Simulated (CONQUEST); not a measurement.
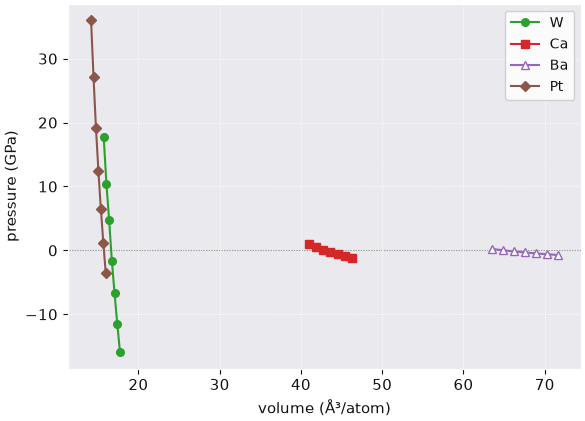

The plot gives the computed pressure against volume, with one curve for each element, for Ba, Ca, Pt and W (all in space group Fm-3m (No. 225)).

Method: DFT in numerical atomic orbitals with pseudopotentials, no spin polarisation; energies at scaled volumes of the given cell, shape and fractions fixed, counted from the fit's minimum, third-order Birch-Murnaghan fit (CONQUEST 1.3). Level: PBE.

occupations Fermi–Dirac; smearing width 0.05 eV; potentials PseudoDojo NC PBE.

Settings that differ: W: k mesh 9×9×7; Ca: k mesh 7×7×5; Ba: k mesh 6×6×4; Pt: k mesh 10×10×7.

The numbers behind the figure:

W:
| volume (Å³/atom) | pressure (GPa) |
| --- | --- |
| 15.73 | 17.82 |
| 16.06 | 10.46 |
| 16.40 | 4.78 |
| 16.73 | −1.59 |
| 17.07 | −6.74 |
| 17.40 | −11.50 |
| 17.73 | −15.90 |

Ca:
| volume (Å³/atom) | pressure (GPa) |
| --- | --- |
| 41.01 | 0.95 |
| 41.89 | 0.50 |
| 42.76 | 0.12 |
| 43.63 | −0.23 |
| 44.50 | −0.57 |
| 45.38 | −0.87 |
| 46.25 | −1.15 |

Ba:
| volume (Å³/atom) | pressure (GPa) |
| --- | --- |
| 63.51 | 0.23 |
| 64.86 | 0.02 |
| 66.21 | −0.16 |
| 67.56 | −0.31 |
| 68.91 | −0.47 |
| 70.27 | −0.60 |
| 71.62 | −0.72 |

Pt:
| volume (Å³/atom) | pressure (GPa) |
| --- | --- |
| 14.18 | 36.02 |
| 14.48 | 27.14 |
| 14.78 | 19.14 |
| 15.08 | 12.37 |
| 15.38 | 6.46 |
| 15.68 | 1.20 |
| 15.98 | −3.60 |

Limits of the calculation: spin-orbit coupling left out, heavy elements (Pt).

Time and hardware: 4 timed runs behind this (PBE equation of state) took 3 to 9.8 min of wall time each, on one thread of various Intel Xeon processors. The hosts were shared with other jobs, which can slow a run.
